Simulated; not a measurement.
**Nudged elastic band, with input and output: Zr₈N₉ (part 2 of 2)**

The same run, continued: Zr₈N₉ (defect cell, 17 atoms in the cell); DFT PBE, scalar-relativistic, plane waves, PAW, no spin polarisation; cutoff 420 eV, 4×4×4 k-mesh, Gaussian smearing of 0.1 eV. The structure derives from a Materials Project entry. It belongs to a series of runs on one base structure; here: climbing-image band for the jump of N by 2.29 A.

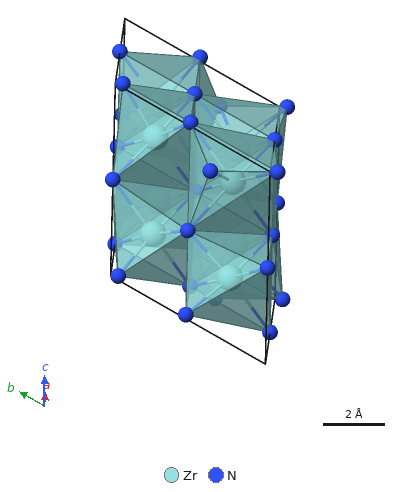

The structure as given in the input (polyhedral view of the cell of the calculation, seen at an oblique angle; polyhedra are completed across the faces of the cell).

## Output, continued
```
  k-point 1: bands = ["-31.6247", "-31.5632", "-31.5491", "-31.5183", "-31.4175", "-31.3854", "-31.2924", "-31.1176", "-10.8052", "-10.3626", "-10.2901", "-10.2844", "-10.2429", "-10.1066", "-10.1046", "-9.7842", "-9.6924", "-9.6695", "-9.6055", "-9.5730", "-9.5269", "-9.4668", "-9.4528", "-9.4404", "-9.4217", "-9.3718", "-9.3199", "-9.2834", "-9.2584", "-9.2030", "-9.1318", "-9.1269", "0.5335", "1.8955", "2.4200", "2.6352", "2.7599", "3.1629", "3.7231", "3.7717", "4.9536", "10.1873", "10.3209", "10.6686", "10.8173", "11.6039", "12.1719", "12.2436", "12.3654", "12.3936", "12.4910", "12.5354", "12.6037", "12.7645", "12.9979", "13.0597", "13.1558", "13.2969", "13.7319", "13.8165", "14.0240", "14.3183", "14.4066", "14.6622", "14.6787", "14.9087", "14.9327", "15.8706", "16.7970", "17.3114", "17.8875", "18.1095", "18.4372", "19.0339", "19.4700", "19.5197", "20.1109", "20.1974", "20.2083", "20.4262", "20.5189", "20.7473", "21.0224", "21.1134", "21.1991", "21.2045", "21.3371", "21.3711"]
  k-point 2: bands = ["-31.5929", "-31.5871", "-31.5350", "-31.5334", "-31.4222", "-31.3846", "-31.2954", "-31.1186", "-10.7418", "-10.2835", "-10.1830", "-10.1636", "-10.1176", "-10.1094", "-9.8892", "-9.8606", "-9.7572", "-9.7030", "-9.6665", "-9.6233", "-9.6145", "-9.5355", "-9.5283", "-9.4766", "-9.4719", "-9.4344", "-9.3433", "-9.3256", "-9.2910", "-9.2122", "-9.1545", "-9.1496", "0.7484", "2.1610", "2.5548", "2.7627", "3.0193", "3.1000", "3.1358", "3.2300", "5.1136", "10.1847", "10.9712", "11.5939", "11.7071", "11.8535", "11.8591", "12.0015", "12.0969", "12.2726", "12.6338", "12.7547", "12.9194", "12.9787", "13.0797", "13.1076", "13.1123", "13.1619", "13.1926", "13.2682", "13.5461", "13.5699", "13.6770", "13.8128", "14.3726", "15.0887", "15.7112", "16.9157", "17.3854", "17.4425", "17.4552", "17.4952", "18.0912", "18.4707", "18.8496", "19.0400", "19.2565", "19.4769", "19.9751", "20.6912", "20.7837", "21.2146", "21.4096", "21.5083", "21.5097", "21.6270", "21.6343", "21.6734"]
  k-point 35: bands = ["-31.5944", "-31.5864", "-31.5333", "-31.5332", "-31.4097", "-31.4012", "-31.2901", "-31.1208", "-10.5485", "-10.2373", "-10.1726", "-10.1678", "-10.1640", "-10.0704", "-9.9315", "-9.8607", "-9.8483", "-9.7137", "-9.6914", "-9.6700", "-9.6504", "-9.5306", "-9.5297", "-9.4846", "-9.4831", "-9.4370", "-9.3722", "-9.3684", "-9.2711", "-9.1942", "-9.1609", "-9.1398", "0.9539", "2.4014", "2.5066", "2.7270", "3.0389", "3.0461", "3.1913", "3.2016", "4.8851", "10.8374", "11.0799", "11.1214", "11.6804", "11.7463", "11.9825", "11.9951", "12.3271", "12.4531", "12.5737", "12.7078", "12.7618", "12.8359", "12.8516", "12.9235", "13.1030", "13.1621", "13.1947", "13.2992", "13.3648", "13.4346", "13.5336", "13.5666", "13.9359", "14.4237", "15.2465", "16.6915", "17.2316", "17.5616", "18.0074", "18.0878", "18.5239", "18.6629", "18.8051", "19.2159", "19.7200", "20.3178", "20.8954", "20.9224", "21.1200", "21.3048", "21.3228", "21.4266", "21.4588", "21.5287", "21.6314", "21.6748"]
this run last wrote the band of iteration 6 to [file]
--- NEB band (7 images, 6 band iterations, 256 SCF iterations) ---
  forward barrier  = 2.724478 eV
  backward barrier = 2.724478 eV
  lagrangian_above_aufbau_ev (what the smearing adds, to first order; not taken off the barriers): saddle image -0.010116 eV, end points -0.042342 and -0.042342 eV
  climbing image's point = of an order that was not read
  energies are F+E_penalty+E_count in eV, relative to image 0
  image     s (Å)  Δ vs image 0  max|band force component| (eV/Å)
      0    0.0000      0.000000                                 —
      1    0.4450      0.605783                          1.349e-2
      2    0.8897      2.187376                          1.759e-2
  *   3    1.3343      2.724478                          2.525e-2
      4    1.7788      2.187280                          1.761e-2
      5    2.2236      0.605570                          1.348e-2
      6    2.6687     -0.000000                                 —
  climbing-image geometry (image 3):
  cell:  # Å, volume = 193.9870 Å³
    - [0.0, 4.5945978683, -4.5945978683]
    - [4.5945978683, 4.5945978683, 0.0]
    - [4.5945978683, 0.0, -4.5945978683]
  atoms:
    - { symbol: Zr, position: [0.2538166126265624, 0.7499836022906309, 0.2500192930288956] }
    - { symbol: Zr, position: [0.246568753590551, 0.24947601206417236, 0.25597705046242947] }
    - { symbol: Zr, position: [0.7447713939254748, 0.7499845914985599, 0.2500192954720422] }
    - { symbol: Zr, position: [0.7520427851572953, 0.2504330345992733, 0.24407417577551122] }
    - { symbol: Zr, position: [0.24654592298491934, 0.7559271478977729, 0.7495714645104896] }
    - { symbol: Zr, position: [0.2934096769047996, 0.2499666773912821, 0.7500362332420007] }
    - { symbol: Zr, position: [0.7520193804728504, 0.7440286648649634, 0.7505260849728733] }
    - { symbol: Zr, position: [0.7051800224838554, 0.24996711528294013, 0.7500366826650222] }
    - { symbol: N, position: [0.4894069924689108, 0.5032343216986997, 0.0033035036339186807] }
    - { symbol: N, position: [0.49929351437650404, -0.016388381151756976, 0.016392519152883006] }
    - { symbol: N, position: [1.0026473321752294, 0.5032341228369546, 0.003303557829634929] }
    - { symbol: N, position: [0.9992948656048823, -0.03110806663459581, 0.031110388069760797] }
    - { symbol: N, position: [0.4992948488884457, 0.5163258217391349, 0.48367688092420785] }
    - { symbol: N, position: [0.5091820718381938, -0.0033001861157692103, 0.49676902731717065] }
    - { symbol: N, position: [0.9992926958607424, 0.5310321784283872, 0.4689723470324292] }
    - { symbol: N, position: [0.9959414130282227, -0.003300079543093193, 0.49676877679581755] }
    - { symbol: N, position: [0.999295503262561, 0.25014070310244396, 0.7498611868649132] }
```

## The last band as extended XYZ (Å, eV, eV/Å)
```
17
Lattice="0.0000 4.5946 -4.5946 4.5946 4.5946 0.0000 4.5946 0.0000 -4.5946" Properties=species:S:1:pos:R:3:forces:R:3 image=0 energy=-36951.18651
Zr    4.5834    4.5835   -2.2864    0.0044   0.0024  -0.0037
Zr    2.3013    2.3011   -2.2868   -0.0001   0.0006  -0.0003
Zr    4.5836    6.8960   -4.5993    0.0018  -0.0013   0.0032
Zr    2.2995    4.5860   -4.5967   -0.0022  -0.0016  -0.0008
Zr    6.8962    4.5836   -4.5994   -0.0028   0.0013   0.0046
Zr    4.5859    2.2994   -4.5969    0.0007  -0.0022   0.0010
Zr    6.8943    6.8943   -6.8831   -0.0026  -0.0031  -0.0021
Zr    4.5861    4.5861   -6.8832   -0.0024  -0.0029  -0.0021
N     2.4378    4.4470   -2.1503    0.0016   0.0005   0.0015
N    -0.0151    2.3059   -2.2824   -0.0013   0.0003   0.0010
N     2.4379    7.0324   -4.7356    0.0023   0.0023  -0.0013
N    -0.1472    4.4473   -4.7353   -0.0011  -0.0004  -0.0015
N     4.5793    4.5792   -4.6033    0.0010   0.0015   0.0006
N     2.3058    2.3059   -4.6032    0.0009   0.0004  -0.0016
N     4.4471    7.0324   -6.7449   -0.0005   0.0020   0.0019
N     2.3059    4.5794   -6.8769    0.0005  -0.0009   0.0008
N     5.7402    5.7402   -8.0372   -0.0002   0.0009  -0.0011
17
Lattice="0.0000 4.5946 -4.5946 4.5946 4.5946 0.0000 4.5946 0.0000 -4.5946" Properties=species:S:1:pos:R:3:forces:R:3 image=1 energy=-36950.58073
Zr    4.6243    4.5946   -2.2975   -0.1295  -0.0776   0.0772
Zr    2.3339    2.3127   -2.2754   -0.0144   0.0747   0.0747
Zr    4.6243    6.8852   -4.5881   -0.1295   0.0772  -0.0776
Zr    2.2252    4.6375   -4.5452   -0.2576   0.0136   0.0136
Zr    6.9286    4.5724   -4.6103   -0.0151  -0.0745  -0.0745
Zr    4.5564    2.3911   -4.6887   -0.1922  -0.5458   0.5460
Zr    6.8199    6.8423   -6.9350   -0.2575  -0.0129  -0.0129
Zr    4.5564    4.4941   -6.7916   -0.1922   0.5459  -0.5458
N     2.4157    4.5113   -2.2143    0.1416  -0.2271   0.2273
N    -0.0177    2.2593   -2.3289   -0.1429   0.1942   0.1942
N     2.4157    6.9684   -4.6714    0.1416   0.2272  -0.2271
N    -0.1176    4.4118   -4.7709   -0.6694  -0.1552  -0.1552
N     4.5770    4.6259   -4.5568   -0.1431  -0.1939  -0.1940
N     2.3145    2.3128   -4.6104   -0.0481  -0.0190   0.0192
N     4.4768    7.0680   -6.7093   -0.6694   0.1558   0.1558
N     2.3145    4.5723   -6.8699   -0.0481   0.0192  -0.0190
N     5.4102    5.7401   -8.0372    2.6257  -0.0020  -0.0019
17
Lattice="0.0000 4.5946 -4.5946 4.5946 4.5946 0.0000 4.5946 0.0000 -4.5946" Properties=species:S:1:pos:R:3:forces:R:3 image=2 energy=-36948.99913
Zr    4.6207    4.6066   -2.3095    0.0265  -0.0255   0.0256
Zr    2.3164    2.3032   -2.2849   -0.1414   0.1357   0.1357
Zr    4.6207    6.8732   -4.5762    0.0265   0.0256  -0.0255
Zr    2.2403    4.6360   -4.5467   -0.3055   0.1709   0.1709
Zr    6.9112    4.5819   -4.6008   -0.1412  -0.1354  -0.1354
Zr    4.5636    2.4673   -4.7649   -0.2948  -0.1800   0.1788
Zr    6.8350    6.8437   -6.9336   -0.3062  -0.1715  -0.1715
Zr    4.5636    4.4178   -6.7154   -0.2948   0.1788  -0.1800
N     2.3734    4.5432   -2.2462    0.1328  -0.1043   0.1041
N    -0.0183    2.2308   -2.3573   -0.2120   0.0675   0.0674
N     2.3734    6.9365   -4.6395    0.1328   0.1041  -0.1043
N    -0.0453    4.4341   -4.7486   -0.3895  -0.0984  -0.0984
N     4.5764    4.6543   -4.5284   -0.2112  -0.0674  -0.0674
N     2.2995    2.3164   -4.6140    0.0605  -0.0395   0.0396
N     4.5492    7.0456   -6.7317   -0.3894   0.0944   0.0944
N     2.2995    4.5687   -6.8663    0.0605   0.0396  -0.0395
N     5.0148    5.7405   -8.0369    2.2463   0.0054   0.0054
17
Lattice="0.0000 4.5946 -4.5946 4.5946 4.5946 0.0000 4.5946 0.0000 -4.5946" Properties=species:S:1:pos:R:3:forces:R:3 image=4 energy=-36948.99923
Zr    4.5685    4.6066   -2.3095   -0.0265  -0.0255   0.0256
Zr    2.3543    2.2491   -2.3391    0.3062  -0.1714  -0.1715
Zr    4.5685    6.8733   -4.5762   -0.0266   0.0256  -0.0255
Zr    2.2780    4.5819   -4.6008    0.1412  -0.1355  -0.1355
Zr    6.9490    4.6360   -4.5467    0.3055   0.1709   0.1709
Zr    4.6257    2.4674   -4.7649    0.2948  -0.1800   0.1789
Zr    6.8728    6.8978   -6.8795    0.1414   0.1357   0.1357
Zr    4.6257    4.4178   -6.7154    0.2948   0.1788  -0.1800
N     2.2951    4.5688   -2.2717   -0.0605   0.0396  -0.0395
N     0.0184    2.2309   -2.3573    0.2120   0.0675   0.0674
N     2.2951    6.9110   -4.6140   -0.0605  -0.0395   0.0396
N     0.0453    4.4341   -4.7486    0.3896  -0.0985  -0.0985
N     4.6129    4.6543   -4.5284    0.2113  -0.0674  -0.0674
N     2.2212    2.3419   -4.6395   -0.1328   0.1041  -0.1043
N     4.6401    7.0456   -6.7317    0.3894   0.0944   0.0944
N     2.2212    4.5432   -6.8408   -0.1328  -0.1043   0.1041
N     4.1744    5.7405   -8.0368   -2.2466   0.0055   0.0055
17
Lattice="0.0000 4.5946 -4.5946 4.5946 4.5946 0.0000 4.5946 0.0000 -4.5946" Properties=species:S:1:pos:R:3:forces:R:3 image=5 energy=-36950.58094
Zr    4.5649    4.5946   -2.2975    0.1295  -0.0776   0.0772
Zr    2.3693    2.2477   -2.3404    0.2574  -0.0127  -0.0128
Zr    4.5649    6.8852   -4.5881    0.1295   0.0772  -0.0776
Zr    2.2607    4.5724   -4.6103    0.0151  -0.0745  -0.0745
Zr    6.9640    4.6375   -4.5452    0.2574   0.0136   0.0136
Zr    4.6328    2.3911   -4.6886    0.1922  -0.5457   0.5459
Zr    6.8554    6.9074   -6.8700    0.0145   0.0746   0.0746
Zr    4.6328    4.4941   -6.7916    0.1922   0.5459  -0.5457
N     2.2801    4.5724   -2.2753    0.0481   0.0192  -0.0189
N     0.0177    2.2593   -2.3289    0.1429   0.1942   0.1942
N     2.2801    6.9074   -4.6104    0.0481  -0.0190   0.0192
N     0.1177    4.4119   -4.7709    0.6693  -0.1551  -0.1551
N     4.6123    4.6259   -4.5568    0.1431  -0.1939  -0.1940
N     2.1790    2.3739   -4.6714   -0.1416   0.2272  -0.2271
N     4.7124    7.0680   -6.7093    0.6692   0.1557   0.1557
N     2.1790    4.5113   -6.8089   -0.1416  -0.2271   0.2273
N     3.7790    5.7401   -8.0372   -2.6252  -0.0020  -0.0020
17
Lattice="0.0000 4.5946 -4.5946 4.5946 4.5946 0.0000 4.5946 0.0000 -4.5946" Properties=species:S:1:pos:R:3:forces:R:3 image=6 energy=-36951.18651
Zr    4.6057    4.5834   -2.2864   -0.0024   0.0044  -0.0037
Zr    2.2949    2.2997   -2.2885    0.0031  -0.0026  -0.0021
Zr    4.6056    6.8962   -4.5994   -0.0013  -0.0028   0.0046
Zr    2.2932    4.5836   -4.5993    0.0013   0.0018   0.0032
Zr    6.8898    4.5859   -4.5969    0.0022   0.0007   0.0010
Zr    4.6032    2.2995   -4.5967    0.0016  -0.0022  -0.0008
Zr    6.8881    6.8959   -6.8814   -0.0006  -0.0001  -0.0003
Zr    4.6031    4.5861   -6.8832    0.0029  -0.0024  -0.0021
N     2.2887    4.5795   -2.2824   -0.0003  -0.0013   0.0010
N     0.0152    2.3059   -2.2824    0.0009   0.0005   0.0008
N     2.2887    6.9004   -4.6032   -0.0004   0.0009  -0.0016
N     0.1473    4.4474   -4.7353    0.0004  -0.0011  -0.0015
N     4.6100    4.5793   -4.6033   -0.0015   0.0010   0.0006
N     2.1568    2.4379   -4.7356   -0.0023   0.0023  -0.0013
N     4.7422    7.0324   -6.7449   -0.0005   0.0016   0.0015
N     2.1568    4.4471   -6.7449   -0.0020  -0.0005   0.0019
N     3.4490    5.7402   -8.0372   -0.0009  -0.0002  -0.0011
```

The run was set up as follows.

## The input
```yaml
crystal:
  lattice:
    - [0.0, 4.5945978683, -4.5945978683]
    - [4.5945978683, 4.5945978683, 0.0]
    - [4.5945978683, 0.0, -4.5945978683]
  atoms:
    - { symbol: Zr, position: [0.2488311126, 0.7487502825, 0.2488038355] }
    - { symbol: Zr, position: [0.2488320514, 0.2519992423, 0.2488723735] }
    - { symbol: Zr, position: [0.7521530764, 0.7487396021, 0.2488620364] }
    - { symbol: Zr, position: [0.7490642187, 0.2490729235, 0.2514010569] }
    - { symbol: Zr, position: [0.2488532233, 0.748748852, 0.7521890027] }
    - { symbol: Zr, position: [0.2514214265, 0.2490393363, 0.7490699222] }
    - { symbol: Zr, position: [0.7490502537, 0.7514736366, 0.7490422748] }
    - { symbol: Zr, position: [0.7490589068, 0.2490966874, 0.749056463] }
    - { symbol: "N", position: [0.4526499327, 0.5152203339, 0.0153631046] }
    - { symbol: "N", position: [0.5009555741, 0.0009180428, -0.0042053022] }
    - { symbol: "N", position: [1.0153401019, 0.5152490036, 0.0153422613] }
    - { symbol: "N", position: [1.0152932645, -0.0473592966, 0.0153234979] }
    - { symbol: "N", position: [0.5009357813, 0.4957130144, 0.5009659486] }
    - { symbol: "N", position: [0.5009455375, 0.0009256827, 0.5009300778] }
    - { symbol: "N", position: [1.0153478595, 0.5152387403, 0.4526598481] }
    - { symbol: "N", position: [0.9957879713, 0.0009033126, 0.5009584779] }
    - { symbol: "N", position: [0.8746350865, 0.3747005428, 0.8746319957] }
basis:
  ecutwfc: 420
  xc_grid: 2
kpoints:
  mp_grid: { grid: [4, 4, 4], shift: [0.0, 0.0, 0.0] }
hamiltonian:
  xc: pbe
scf:
  occupations: { method: gaussian, width: 0.1 }
output:
  forces: true
neb:
  images: 5
  f_tol: 0.05
  max_iterations: 70
  order_check: false
  final_atoms:
    - { symbol: Zr, position: [0.2463852305, 0.7511688874, 0.2512497175] }
    - { symbol: Zr, position: [0.2495661652, 0.2509497463, 0.2485263634] }
    - { symbol: Zr, position: [0.749791078, 0.7511467767, 0.251251148] }
    - { symbol: Zr, position: [0.7497547149, 0.2478469236, 0.2512603979] }
    - { symbol: Zr, position: [0.2495306851, 0.7485785735, 0.7509606637] }
    - { symbol: Zr, position: [0.2495381991, 0.2509357813, 0.7509270765] }
    - { symbol: Zr, position: [0.7497036671, 0.7511679486, 0.7480007577] }
    - { symbol: Zr, position: [0.7472120572, 0.2509410932, 0.7509033126] }
    - { symbol: "N", position: [0.4976683147, 0.4990444259, -0.0009180428] }
    - { symbol: "N", position: [0.4976497618, 0.0042120287, -0.0009033126] }
    - { symbol: "N", position: [1.002801298, 0.4990544625, -0.0009256827] }
    - { symbol: "N", position: [0.9832574658, -0.0152932645, 0.0473592966] }
    - { symbol: "N", position: [0.4976147443, 0.4990642187, 0.5042869856] }
    - { symbol: "N", position: [0.5459313668, -0.0153401019, 0.4847509964] }
    - { symbol: "N", position: [0.9832333713, 0.5473500673, 0.4847796661] }
    - { symbol: "N", position: [0.9832464478, -0.0153478595, 0.4847612597] }
    - { symbol: "N", position: [1.123967625, 0.1253649135, 0.6252994572] }
```

Command:
```bash
dft run input.yaml --threads 4 --pin off --max-ram 8192MiB --backend cpu --events-out ev --progress --plain --runs-dir out
```

## Results in brief

| quantity | value |
| --- | --- |
| outcome | converged |
| highest image above the start | 2.724 eV |
| highest image above the end | 2.724 eV |
| electrons treated | 141 |
| hardware | 4 threads of INTEL XEON PLATINUM @ 2.10GHz (Emerald Rapids), 24 GiB of memory available, shared host |
| wall time | 6.6 min (CPU time 17 min) |
| peak memory | 2.8 GiB |

## Notes

The cell holds an odd number of electrons but the run has no spin polarisation. The order of the saddle point was not checked.
